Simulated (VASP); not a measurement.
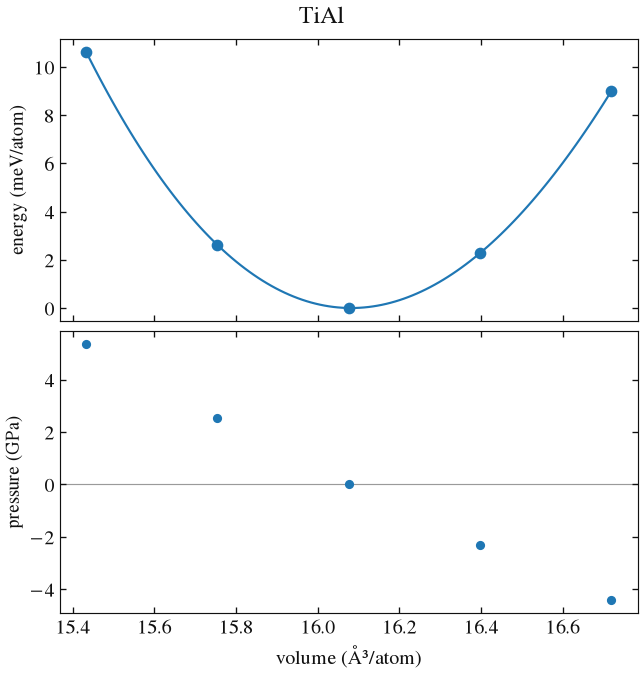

Plotted: energy and pressure against volume for TiAl, space group P4/mmm (No. 123).

Cell as given: a = 2.822 Å, b = 2.822 Å, c = 4.036 Å, α = 90.00°, β = 90.00°, γ = 90.00°; 2 atoms.

Method: plane-wave DFT, no spin polarisation; energies at scaled volumes of the given cell, shape and fractions fixed, counted from the fit's minimum, third-order Birch-Murnaghan fit (VASP 6.6.1). Level: r2SCAN.

```tsv
setting	value
k mesh	8×8×6
occupations	Fermi–Dirac
smearing width	0.05 eV
potentials	VASP PAW PBE potentials, recommended
wave cutoff	520 eV
```

The numbers behind the figure:

```json
{"volume (Å³/atom)": "15.43", "energy (meV/atom)": "10.61", "pressure (GPa)": "5.37"}
{"volume (Å³/atom)": "15.75", "energy (meV/atom)": "2.61", "pressure (GPa)": "2.55"}
{"volume (Å³/atom)": "16.08", "energy (meV/atom)": "0.00", "pressure (GPa)": "0.00"}
{"volume (Å³/atom)": "16.40", "energy (meV/atom)": "2.28", "pressure (GPa)": "-2.33"}
{"volume (Å³/atom)": "16.72", "energy (meV/atom)": "9.00", "pressure (GPa)": "-4.41"}
```

Keep in mind: shape and atomic fractions are frozen while scaling, which makes layered, chain and framework solids too stiff.

Time and hardware: 6 timed runs behind this (r2SCAN equation of state; inputs of 2 atoms) needed 44 s to 3.8 min of wall time each (median 46 s), on one MPI rank of Intel Xeon Platinum 8488C (Sapphire Rapids). Launch command: `mpirun -np 1 vasp_std > vasp.out`. The hosts were shared with other jobs, which can slow a run.
